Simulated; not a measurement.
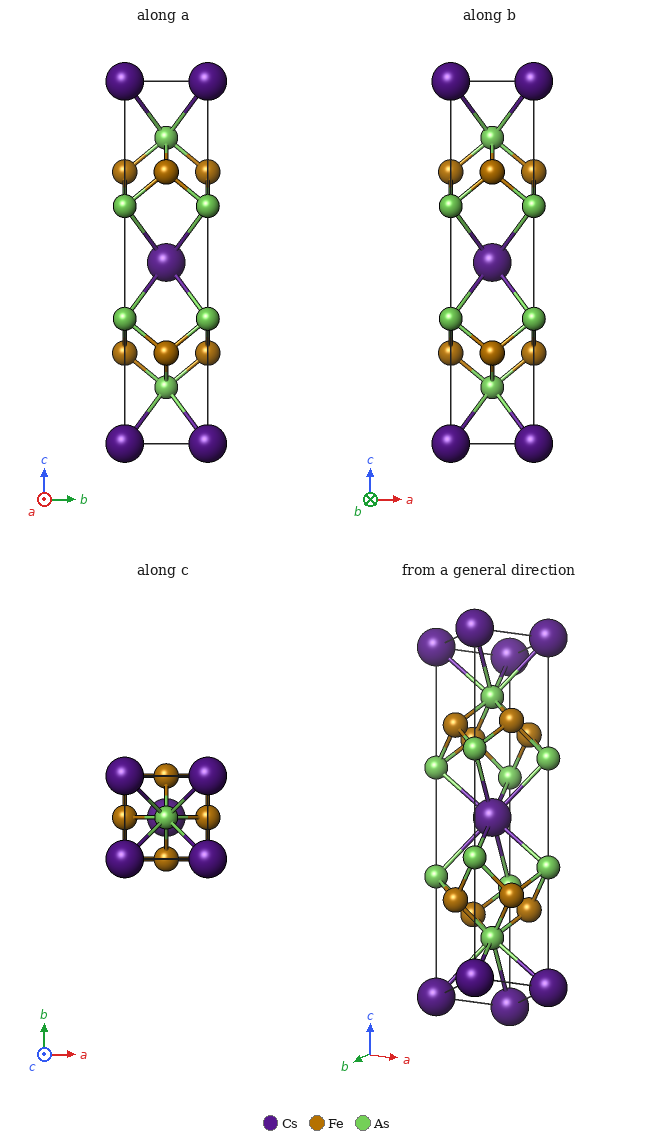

Drawn in the ball-and-stick manner and seen along the a axis, along the b axis, along the c axis and from a general direction. The parallelepiped is the conventional unit cell.

What ratio of elements does the structure have?

Answer. CsFe2As2. The cell holds 2 Cs, 4 Fe, 4 As, counting shared atoms by their share.

What are the crystal system and the lattice centring?

Answer. Body-centred tetragonal.

What are the neighbours of Cs?

Answer. Each Cs has eight As in a distorted cubic arrangement. Some metal-metal contacts may not be counted.

Does the bonding give isolated units, chains, sheets or a framework?

Answer. With all bonds counted the structure is a three-dimensional framework. Leaving out the bonds to Cs, what remains is FeAs layers parallel to (001).

The initial geometry was a structure listed in the Materials Project. Earlier steps of the study may have refined or changed the cell and positions. The program was used for an electronic-structure calculation on it.

Timing: the r2SCAN single point behind this (5 atoms in its input) took 4.6 min of wall time on 2 threads of Intel Xeon at 2.5 GHz (Skylake/Cascade Lake), with a peak memory of 0.98 GiB. The host was shared, so the time is rough. The program was a development build.
